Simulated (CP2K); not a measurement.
**Ti: 6 runs along one coordinate**

System: Ti (Fm-3m, 1 atom in the cell).
Method: Kohn-Sham DFT of a periodic cell, r2SCAN, GTH-SCAN with UZH-TZVP basis, no spin polarisation (CP2K 2026.2).

The 6 runs differ only in the geometry, by an even scaling of the cell at fixed fractional positions. The structure derives from an entry of the Crystallography Open Database.

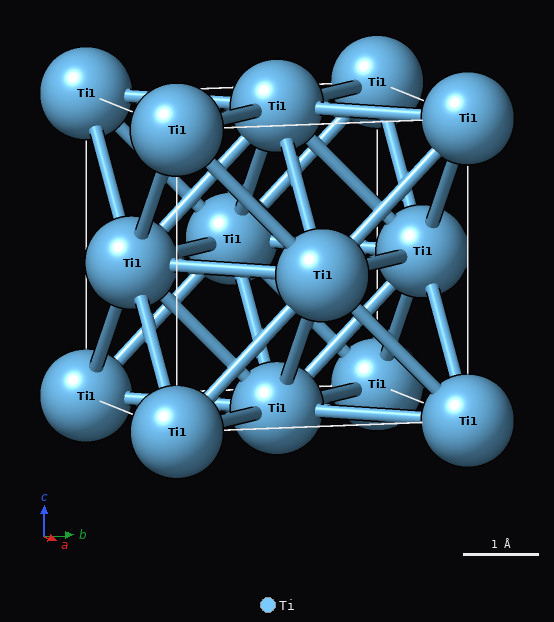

Figure 1. The structure of run 4 (ball-and-stick view of the cell 4 times as large as that of the calculation, set on its symmetry axes, seen slightly off an axis; atoms are numbered from 1 in the order of the input). An atom can appear more than once, as a periodic image.

## Input of run 4
```
&GLOBAL
  PROJECT ti_eos
  RUN_TYPE ENERGY_FORCE
  PRINT_LEVEL LOW
&END GLOBAL
&FORCE_EVAL
  METHOD QS
  STRESS_TENSOR ANALYTICAL
  &DFT
    BASIS_SET_FILE_NAME BASIS_MOLOPT_UZH
    POTENTIAL_FILE_NAME POTENTIAL_UZH
    WFN_RESTART_FILE_NAME previous-RESTART.kp
    &MGRID
      CUTOFF 675
      REL_CUTOFF 60
      NGRIDS 5
    &END MGRID
    &QS
      METHOD GPW
      EPS_DEFAULT 1.0E-9
    &END QS
    &KPOINTS
      SCHEME MONKHORST-PACK 11 11 11
      GAMMA_CENTERED T
      SYMMETRY T
      SYMMETRY_BACKEND SPGLIB
    &END KPOINTS
    &SCF
      SCF_GUESS RESTART
      EPS_SCF 1.0E-6
      MAX_SCF 100
      ADDED_MOS 11
      CHOLESKY OFF
      EPS_EIGVAL 1.0E-7
      &DIAGONALIZATION ON
        ALGORITHM STANDARD
      &END DIAGONALIZATION
      &MIXING ON
        METHOD BROYDEN_MIXING
        ALPHA 0.4
        BETA 1.5
        NBUFFER 8
      &END MIXING
      &SMEAR ON
        METHOD FERMI_DIRAC
        ELECTRONIC_TEMPERATURE [K] 116.045
      &END SMEAR
    &END SCF
    &XC
      &XC_FUNCTIONAL
        &MGGA_X_R2SCAN
        &END MGGA_X_R2SCAN
        &MGGA_C_R2SCAN
        &END MGGA_C_R2SCAN
      &END XC_FUNCTIONAL
    &END XC
    &PRINT
      &KPOINTS ON
      &END KPOINTS
      &MULLIKEN ON
      &END MULLIKEN
      &MO ON
        ENERGIES T
        OCCUPATION_NUMBERS T
        &EACH
          QS_SCF 0
        &END EACH
        ADD_LAST NUMERIC
      &END MO
    &END PRINT
  &END DFT
  &SUBSYS
    &CELL
      A 2.8898663607 0.0000000000 0.0000000000
      B 1.4449331804 2.5026976819 0.0000000000
      C 1.4449331804 0.8342325606 2.3595660029
      PERIODIC XYZ
    &END CELL
    &COORD
      Ti  0.0000000000 0.0000000000 0.0000000000
    &END COORD
    &KIND Ti
      BASIS_SET TZVP-MOLOPT-SCAN-GTH-q12
      POTENTIAL GTH-SCAN-q12
    &END KIND
    &PRINT
      &ATOMIC_COORDINATES ON
      &END ATOMIC_COORDINATES
      &CELL ON
      &END CELL
    &END PRINT
  &END SUBSYS
  &PRINT
    &FORCES ON
    &END FORCES
    &STRESS_TENSOR ON
    &END STRESS_TENSOR
  &END PRINT
&END FORCE_EVAL
```

Command:
```bash
OMP_NUM_THREADS=1 cp2k.psmp -i ti_eos.inp -o ti_eos.out
```

Lattice vectors (Å) and fractional positions of run 4:
```
   2.889866    0.000000    0.000000
   1.444933    2.502698    0.000000
   1.444933    0.834233    2.359566
Ti  0.000000  0.000000  0.000000
```

Run 3 differs from it as follows:
```diff
-      A 2.8898663607 0.0000000000 0.0000000000
-      B 1.4449331804 2.5026976819 0.0000000000
-      C 1.4449331804 0.8342325606 2.3595660029
+      A 2.8515854777 0.0000000000 0.0000000000
+      B 1.4257927388 2.4695454647 0.0000000000
+      C 1.4257927388 0.8231818215 2.3283097927
```

## Results, with one run withheld

| run | volume per atom (Å³) | free energy per atom, from the lowest run given (meV) | pressure (GPa) |
| --- | --- | --- | --- |
| 1 | 15.727 | 58.06 | 12.54 |
| 2 | 16.062 | 35.23 | 9.37 |
| 3 | 16.396 | ? | ? |
| 4 | 17.065 | 1.70 | 1.83 |
| 5 | 17.400 | 0.00 | −0.17 |
| 6 | 17.735 | 2.33 | −2.05 |

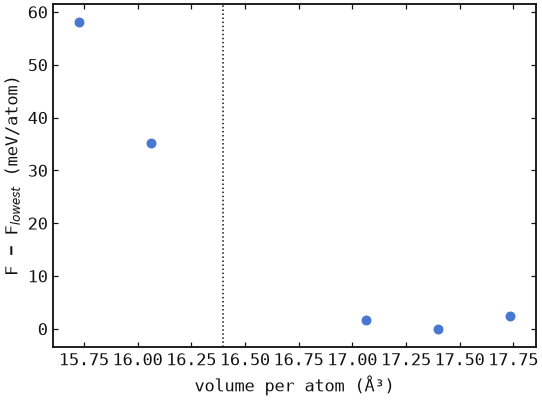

Figure 2. Free energy per atom of the runs given; the dotted line marks run 3.

What should run 3 give?

A cubic polynomial in V^(−2/3) (the Birch–Murnaghan form), fitted to the 5 runs given, misses them by at most 0.03 meV per atom. With x = V^(−2/3) − 0.15265 Å⁻², it reads F = 6.8358 + 3886.9 x + 5.5975e+05 x² + 1.8115e+06 x³ (meV per atom). At run 3 it gives 18.72 meV per atom, and the run itself gives 18.71. The slope of the fit gives a pressure −dF/dV of 6.54 GPa there, and the run prints 6.51 GPa. The fit has its minimum at 17.366 Å³ per atom, where V d²F/dV² gives 98.6 GPa: the bulk modulus at this level, since symmetry fixes the shape and the positions.

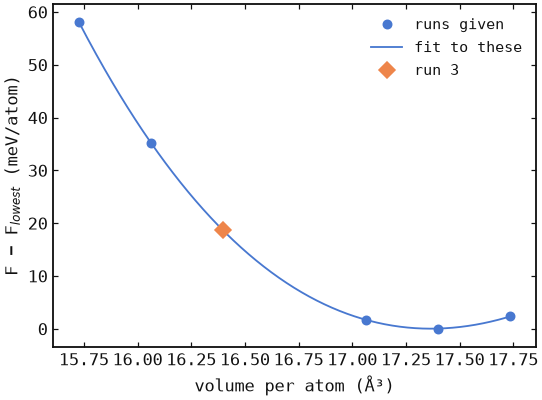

Figure 3. The fit and the withheld run.

## Some lines of the output (run 3)
```
[...]
  Fermi energy:                                                 0.42535739318917
  Total energy:                                               -57.92905790499335
  Total energy (extrapolated to T->0):                        -57.92905343737442
 MO| E(Fermi):            0.425357 a.u.         11.574563 eV
 MO| Band gap:            0.045673 a.u.          1.242817 eV
 MO| Band gap:            0.073227 a.u.          1.992608 eV
 MO| Band gap:            0.128591 a.u.          3.499151 eV
 MO| Band gap:            0.180046 a.u.          4.899306 eV
 MO| Band gap:            0.157704 a.u.          4.291332 eV
 MO| Band gap:            0.105208 a.u.          2.862850 eV
 MO| Band gap:            0.062999 a.u.          1.714282 eV
 MO| Band gap:            0.043063 a.u.          1.171815 eV
 MO| Band gap:            0.036327 a.u.          0.988508 eV
 MO| Band gap:            0.049677 a.u.          1.351772 eV
```

Time and hardware: 6 timed runs behind this (r2SCAN single point) took 2.3 to 3 min of wall time each (median 2.9 min), on one thread of Arm Neoverse V1. The hosts were shared with other jobs, which can slow a run.
